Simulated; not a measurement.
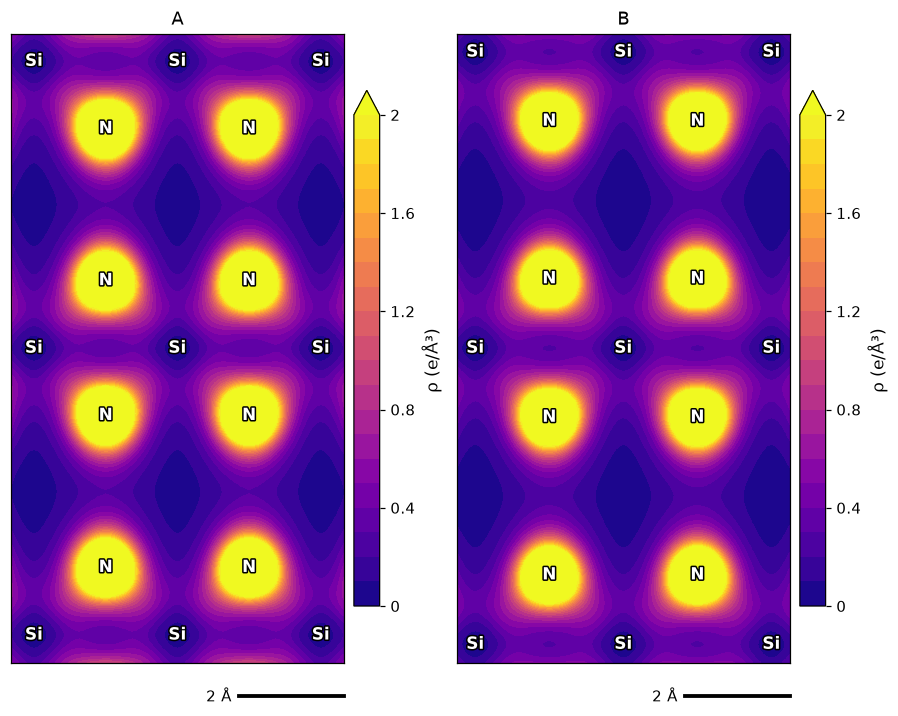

Si₃N₄. The valence pseudo-density of two cells that differ in size, on the (011) plane of each (indices in the axes of the calculation cell), at one length scale and on one colour scale: B has 9.1 Å³ an atom and A 8.3.

Space group Fd-3m; a cell that goes back to a database of computed crystals (as listed there, or changed since), not necessarily the ambient phase.

Computed with DFT PBEsol, scalar-relativistic, plane waves, PAW.

The density is the valence pseudo-density of a PAW calculation; it isn't the true density close to the nuclei.

The larger cell:

```
Si N
1.0
     0.00000    3.99697    3.99697
     3.99697    0.00000    3.99697
     3.99697    3.99697    0.00000
Si N
6 8
Direct
  0.12500 0.12500 0.62500
  0.12500 0.62500 0.12500
  0.62500 0.12500 0.12500
  0.12500 0.12500 0.12500
  0.75000 0.75000 0.75000
  0.50000 0.50000 0.50000
  0.36692 0.36692 0.36692
  0.35076 0.88308 0.88308
  0.88308 0.88308 0.35076
  0.88308 0.35076 0.88308
  0.36692 0.36692 0.89924
  0.36692 0.89924 0.36692
  0.88308 0.88308 0.88308
  0.89924 0.36692 0.36692
```

The smaller cell: a = 5.476 Å, b = 5.476 Å, c = 5.476 Å, α = 60.00°, β = 60.00°, γ = 60.00°.

Question: What changes from the larger cell to the smaller?

Answer: From the larger cell to the smaller, one Si–N contact goes from 1.94 to 1.88 Å, and the density at its midpoint from 0.76 to 0.84 e/Å³; the pressure goes from −24 to 0.0 GPa; the Kohn–Sham gap goes from 2.9 eV to 3.3 eV.

Wall times with 14 atoms in the input: PBEsol relaxation, 5.8 s; PBEsol single point, 12 s. They ran on 4 threads of Intel Xeon Platinum 8488C (Sapphire Rapids). Launch command: `dft run input.yaml --threads 4 --pin off --max-ram 10240MiB --backend cpu --events-out ev --progress --plain --runs-dir out`. This isn't a like-for-like benchmark. The hosts were shared with other jobs. The program was a development build.
